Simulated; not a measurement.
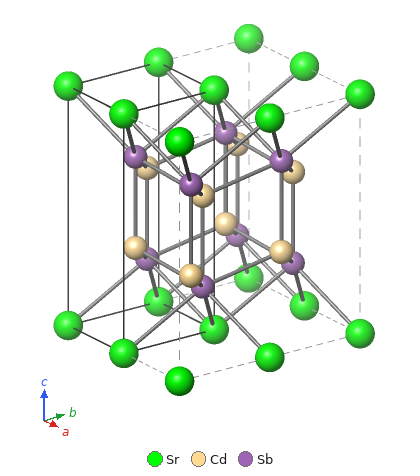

Shown here is a ball-and-stick view of the crystal, taken slightly off an axis. The solid box is one conventional unit cell, and 2×2×1 cells are shown. Cell: a = 4.709 Å, b = 4.709 Å, c = 7.822 Å, α = 90.00°, β = 90.00°, γ = 120.00°.

What can be read from this drawing?

It has the composition SrCd$_{2}$Sb$_{2}$. The lattice is primitive hexagonal and the space group P-3m1 (No. 164). In terms of structure types, this is CaAl₂Si₂ type. With Z = 1, the cell contains 1 Sr, 2 Cd, 2 Sb. The neighbours of Sr are six Sb in an octahedral arrangement at about 3.4 Å. Each Cd is bonded to four Sb in a tetrahedral arrangement at about 2.9 to 3.0 Å. Each Sb has four Cd and three Sr (about 2.9 to 3.0 Å to Cd, 3.4 Å to Sr). With all bonds counted the structure is a three-dimensional framework. Leaving out the bonds to Sr, what remains is CdSb layers parallel to (001).

Its origin is a structure based on an entry of the Crystallography Open Database. Earlier steps of the study may have refined or changed the cell and positions. A calculation with the program used it as input.

A run of the PBEsol single point behind this (5 atoms in its input) took 6.5 s of wall time on one thread of Intel Xeon Platinum 8488C (Sapphire Rapids), with a peak memory of 0.52 GiB. The host was shared, so the time is rough. The program was a development build.
